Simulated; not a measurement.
```xyz
8
Lattice="6.5551 0.0000 0.0000 0.0000 6.5551 0.0000 0.0000 0.0000 6.5551" Properties=species:S:1:pos:R:3 pbc="T T T"
Bi    0.0000    0.0000    0.0000
Bi    3.2776    3.2776    0.0000
Bi    3.2776    0.0000    3.2776
Bi    0.0000    3.2776    3.2776
Te    3.2776    0.0000    0.0000
Te    0.0000    3.2776    0.0000
Te    0.0000    0.0000    3.2776
Te    3.2776    3.2776    3.2776
```

Space group Fm-3m; computed pressure about −4 GPa in this cell.

Method: Kohn-Sham DFT of a periodic cell, LDA, built-in PAW.

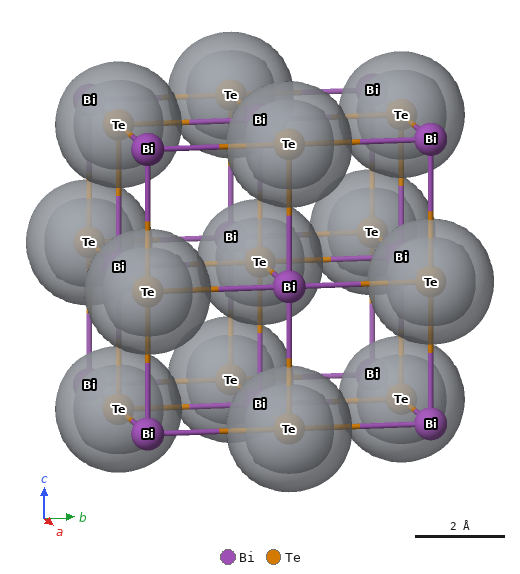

BiTe. Isosurface of the ELF at 0.55 (grey), seen slightly off an axis. Core shells and regions of very low density are left out. Sticks mark near contacts.

### Identify the bonds, lone pairs and shells in this picture.

The ELF exceeds this value in four regions wrapped around Te (the valence shell of each), counted in one cell of 8 atoms. Any copies at cell faces, edges or corners count once.

Values along the shortest contacts:
Bi–Te (3.28 Å): the ELF peaks at about 0.60 in the valence shell of Te, 1.3 Å from its nucleus, and drops to about 0.35 between the two atoms.

### Does the calculation give a band gap?

It has no gap at the Fermi level in this calculation.

Cost: the LDA single point behind this (2 atoms in its input) took 0.85 s (wall time) on 2 threads of Intel Xeon 6975P-C (Granite Rapids), with a peak memory of 0.38 GiB. Command: `dft run input.yaml --threads 2 --pin off --max-ram 5632MiB --backend cpu --events-out ev --progress --plain --runs-dir out`. The host was shared, and the program was a development build.
